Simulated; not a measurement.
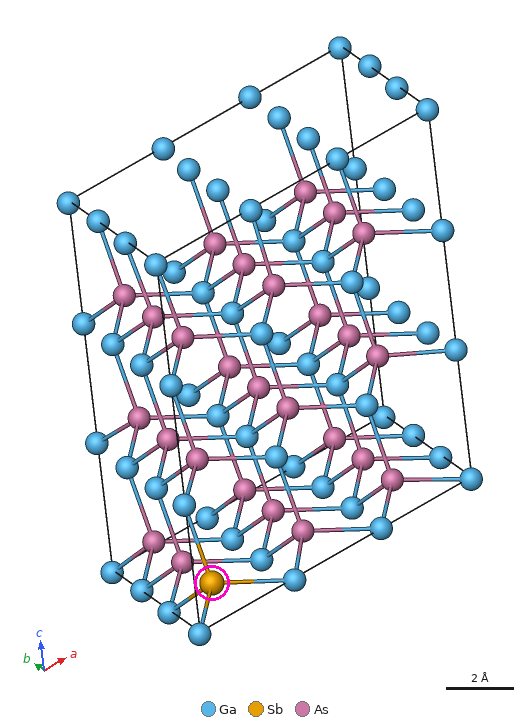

View slightly off an axis, drawn as a ball-and-stick model. The simulation cell is drawn as a box.

The composition is Ga$_{27}$SbAs$_{26}$.

> Give the coordination environment of As.

Each As has four Ga in a tetrahedral arrangement at about 2.4 Å.

> What is the environment of the ringed atom?

It is the only antimony atom in the cell, bonded to four Ga in a tetrahedral arrangement at about 2.6 Å.

> How far does the bonding extend?

The bonds build a three-dimensional framework.

The cell started as a structure as deposited in the Crystallography Open Database, repeated into a supercell with a point defect put in. The atoms were relaxed in a fixed cell with the program, DFT, PBE, plane-wave PAW, scalar-relativistic, frozen cores.

The run behind this (54 atoms in its input) needed 3.3 min (wall time) on 4 threads of Intel Xeon Platinum 8488C (Sapphire Rapids), with a peak memory of 5.6 GiB. The host was shared with other jobs. The program was a development build.
